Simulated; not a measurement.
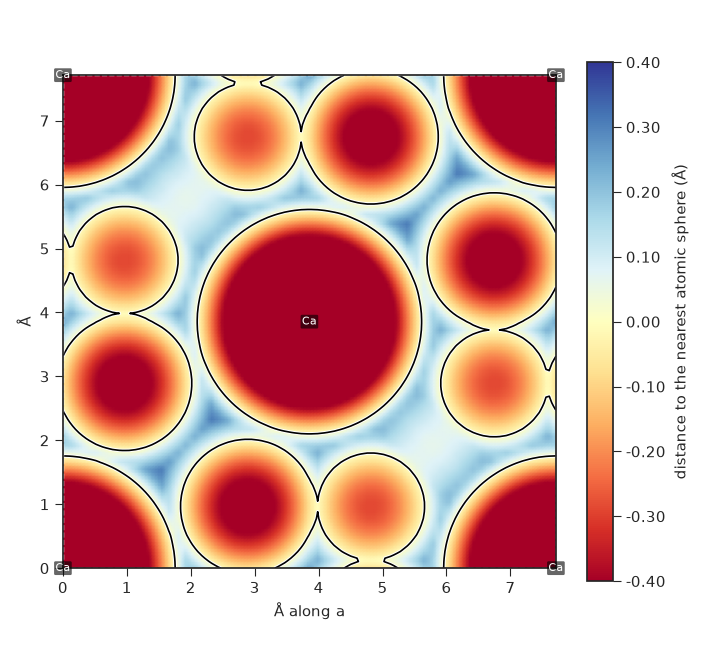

Map of the distance to the nearest atomic sphere in CaPt2 (Fd-3m, No. 227), computed on the section z = 0.486 (parallel to a and b; the dashed line is one cell). The black line marks the spheres' surfaces; positive values are empty space; unlabelled circles belong to atoms above or below the section.

The atoms' radii are covalent radii (Cordero): Ca 1.76 Å, Pt 1.36 Å.

Source of the atomic positions: the end point of a relaxation with DFT PBE, scalar-relativistic, plane waves, PAW.

```yaml
crystal:
  lattice:
    - [7.71166, 0.00000, 0.00000]
    - [0.00000, 7.71166, 0.00000]
    - [0.00000, 0.00000, 7.71166]
  atoms:
    - { symbol: Ca, position: [0.00000, 0.00000, 0.50000] }
    - { symbol: Ca, position: [0.25000, 0.75000, 0.25000] }
    - { symbol: Pt, position: [0.62500, 0.87500, 0.37500] }
    - { symbol: Pt, position: [0.12500, 0.12500, 0.12500] }
    - { symbol: Pt, position: [0.87500, 0.87500, 0.12500] }
    - { symbol: Pt, position: [0.37500, 0.12500, 0.37500] }
    - { symbol: Ca, position: [0.00000, 0.50000, 0.00000] }
    - { symbol: Ca, position: [0.25000, 0.25000, 0.75000] }
    - { symbol: Pt, position: [0.62500, 0.37500, 0.87500] }
    - { symbol: Pt, position: [0.12500, 0.62500, 0.62500] }
    - { symbol: Pt, position: [0.87500, 0.37500, 0.62500] }
    - { symbol: Pt, position: [0.37500, 0.62500, 0.87500] }
    - { symbol: Ca, position: [0.50000, 0.00000, 0.00000] }
    - { symbol: Ca, position: [0.75000, 0.75000, 0.75000] }
    - { symbol: Pt, position: [0.12500, 0.87500, 0.87500] }
    - { symbol: Pt, position: [0.62500, 0.12500, 0.62500] }
    - { symbol: Pt, position: [0.37500, 0.87500, 0.62500] }
    - { symbol: Pt, position: [0.87500, 0.12500, 0.87500] }
    - { symbol: Ca, position: [0.50000, 0.50000, 0.50000] }
    - { symbol: Ca, position: [0.75000, 0.25000, 0.25000] }
    - { symbol: Pt, position: [0.12500, 0.37500, 0.37500] }
    - { symbol: Pt, position: [0.62500, 0.62500, 0.12500] }
    - { symbol: Pt, position: [0.37500, 0.37500, 0.12500] }
    - { symbol: Pt, position: [0.87500, 0.62500, 0.37500] }
```

Where is the largest hole in this section, and how large is it?

Answer. At 0.806, 0.806, 0.486 (fractional), where the distance reaches 0.36 Å; it is enclosed by 2 Ca + 2 Pt in a tetrahedral arrangement. It is the largest hole of the crystal.

How much of the crystal lies outside the spheres?

Answer. About 24 % of the cell's volume, and 29 % of this section's area.

What can pass through?

Answer. The largest sphere that fits anywhere has a diameter of 0.72 Å; the largest that can travel through the crystal, about 0.5 Å.

The PBE cell relaxation behind this (6 atoms in its input) took 26 s of wall time on one thread of Intel Xeon 6975P-C (Granite Rapids), with a peak memory of 0.53 GiB. The command was `dft run input.yaml --threads 1 --pin off --max-ram 2048MiB --backend cpu --events-out ev --progress --plain --runs-dir out`. The host was shared, and the program was a development build.
